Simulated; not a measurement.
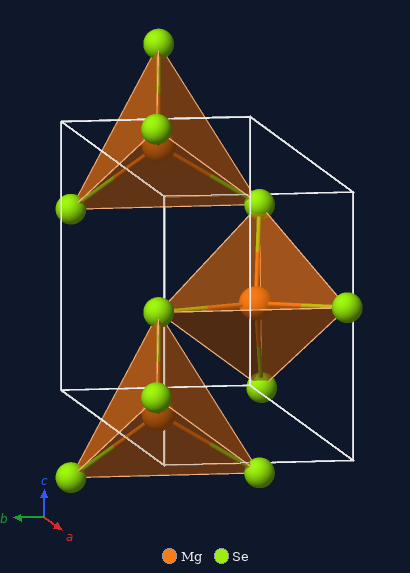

The image is a polyhedral drawing of a crystal, viewed from a general direction. Lines trace the edges of the unit cell. Some neighbours outside the box are added. Cell: a = 4.221 Å, b = 4.221 Å, c = 6.817 Å, α = 90.00°, β = 90.00°, γ = 120.00°.

- It has the composition MgSe.
- Symmetry: P1 (translations only).
- It is a distorted form of a primitive hexagonal structure, space group P6_3mc (No. 186) within 0.45 Å: wurtzite.
- Atoms per cell: 4 (2 Mg, 2 Se).
- The polyhedra are MgSe4 tetrahedra; they share corners.
- Mg bonds to four Se in a distorted tetrahedral arrangement at about 2.5 to 2.7 Å. Around each Se lie four Mg in a distorted tetrahedral arrangement at about 2.5 to 2.7 Å.
- The bonds build a three-dimensional framework.

The structure was taken from a structure listed in the Materials Project. The cell was then strained or its atoms displaced on purpose. It was run through an electronic-structure code as a DFT input.

At this level of theory the cell isn't at rest (force components up to 0.8 eV/Å), so its distances can differ from those at equilibrium, the more so the softer the solid.

Timing: the PBEsol single point behind this (4 atoms in its input) took 34 s (wall time) on one thread (processor not recorded). The program was a development build.
